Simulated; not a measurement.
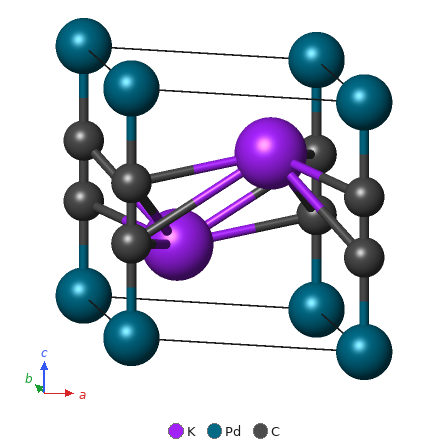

System: K₂PdC₂, space group P-3m1 (No. 164). The picture shows the conventional cell.

Input of the run:
```
crystal:
  lattice:
    - [5.0804058064, 0.0, 0.0]
    - [-2.5402029032, 4.3997604898, 0.0]
    - [0.0, 0.0, 5.2353541509]
  atoms:
    - { symbol: K, position: [0.6666666667, 0.3333333333, 0.7202747145] }
    - { symbol: K, position: [0.3333333333, 0.6666666667, 0.2797252855] }
    - { symbol: Pd, position: [0.0, 0.0, 0.0] }
    - { symbol: C, position: [0.0, 0.0, 0.6211705759] }
    - { symbol: C, position: [0.0, 0.0, 0.3788294241] }
kpoints:
  mp_grid: { grid: [6, 6, 4] }
hamiltonian:
  xc: pbesol
scf:
  occupations: { method: fixed }
phonons:
  method: dfpt
  dielectric: true
  qpoints: [[0, 0, 0]]
  rigid_motions: translations
```

Run as:
```bash
dft run input.yaml --threads 4 --pin off --max-ram 5529MiB --backend cpu --events-out ev --progress --plain --runs-dir out
```

Calculation: perturbation theory at the zone centre of a relaxed insulator, optical modes (intensities summed over a level), dielectric tensors and Born charges, a negative frequency is imaginary, spin-unpolarised plane waves. Level: PBEsol.

```csv
setting,value
periodic directions,3
potentials,PAW
wave cutoff,420 eV
k mesh,6×6×4
```

Describe the result: the infrared spectrum of the zone-centre phonons.

The strongest infrared line is at 125.7 cm⁻¹, followed by 305.6 (92 % of it), 53.6 (46 % of it) and 529.8 (43 % of it).

```tsv
frequency (cm⁻¹)	degeneracy	infrared ((debye/Å)²/amu)
53.6	1	1.77
100.2	1	0
123.5	2	0
125.7	2	3.83
305.6	2	3.51
352.2	2	0
529.8	1	1.63
1846.1	1	0
```

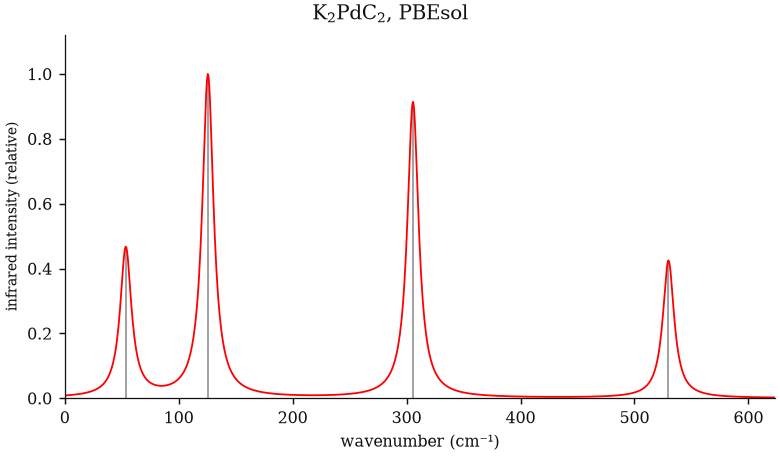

Lines are broadened by Lorentzians of 12 cm⁻¹ full width; the spectrum is scaled to its strongest line. These are zero-field (TO) frequencies; inactive modes don't show.

Caveats: response not fully shown to be converged on the k mesh.

The PBEsol phonon run behind this needed 3.1 min of wall time on 4 threads of Arm Neoverse V2, with a peak memory of 3.9 GiB. The host was shared, so the time is rough. The program was a development build.
